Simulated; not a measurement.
System: Mg$_{3}$HO$_{3}$ (slab).

```
CELL_PARAMETERS angstrom
2.98041 0.00000 0.00000
0.00000 2.98041 0.00000
0.00000 0.00000 21.23994
ATOMIC_POSITIONS crystal
Mg 0.50000 0.50000 0.18832
O 0.00000 0.00000 0.18832
Mg 0.00000 0.00000 0.28779
O 0.50000 0.50000 0.28735
Mg 0.50000 0.50000 0.38573
O 0.00000 0.00000 0.38795
H 0.33333 0.00000 0.48352
```

A point of a scan over the structure, not its minimum; not relaxed (largest force 0.6 eV/Å); PAW files of the earlier set (soft_1); spin-polarised.

Theory: DFT PBEsol, scalar-relativistic, plane waves, PAW.

Q: What can the converged valence pseudo-density, electron localisation function and spin density tell about the bonding?

A: Mg–O (2.11 Å): the density is about 0.35 e/Å³ at the midpoint; the ELF peaks at about 0.80 in the valence shell of O, 0.7 Å from its nucleus, and is about 0.35 at the midpoint: a closed-shell, largely ionic contact.
O–H (2.26 Å): ρ is about 0.2 e/Å³ halfway; the ELF climbs to about 1 towards the hydrogen, as it does in any bond to H.
The largest spin moments sit on H: +0.6 μB in one cell of 7 atoms, with smaller moments on other sites: O (up to +0.13 μB): a single local moment. The cell of the calculation (7 atoms) carries 1.0 μB of net spin moment.

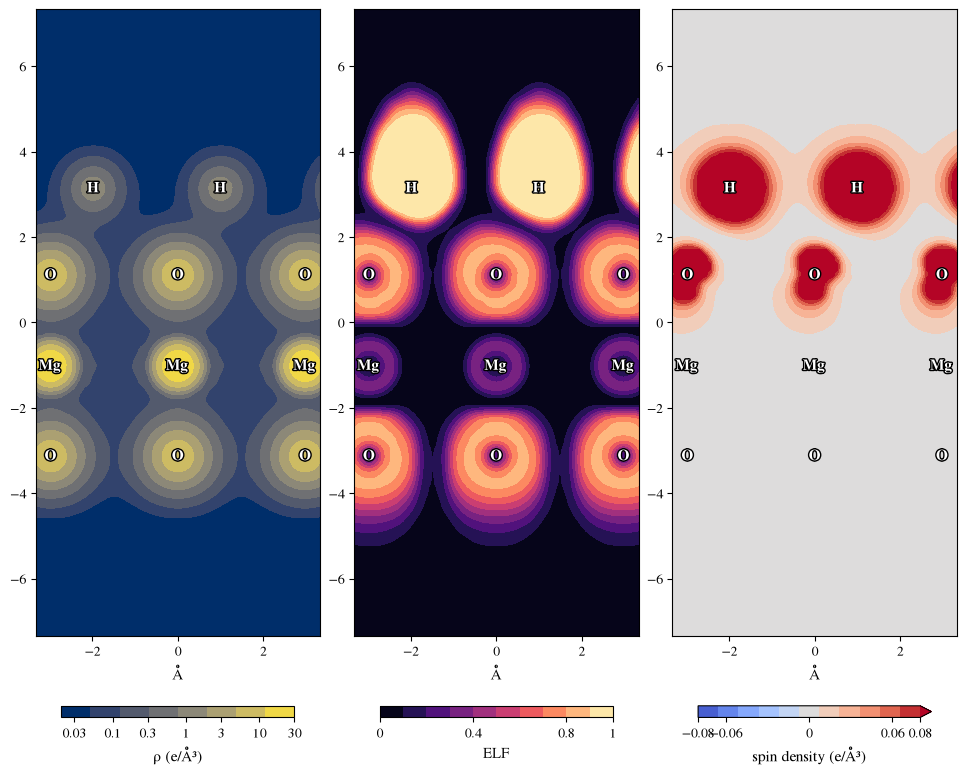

Computed valence pseudo-density, electron localisation function and spin density on the (010) plane of the calculation cell, a cut from vacuum to vacuum, in this order. 

Cost: the PBEsol single point behind this (7 atoms in its input) needed 16 s of wall time on one thread of AMD EPYC 9R45 (Zen 5), with a peak memory of 0.53 GiB. The command was `dft run input.yaml --threads 1 --pin off --max-ram 3072MiB --backend cpu --events-out ev --progress --plain --runs-dir out`. The host was shared with other jobs. The program was a development build.
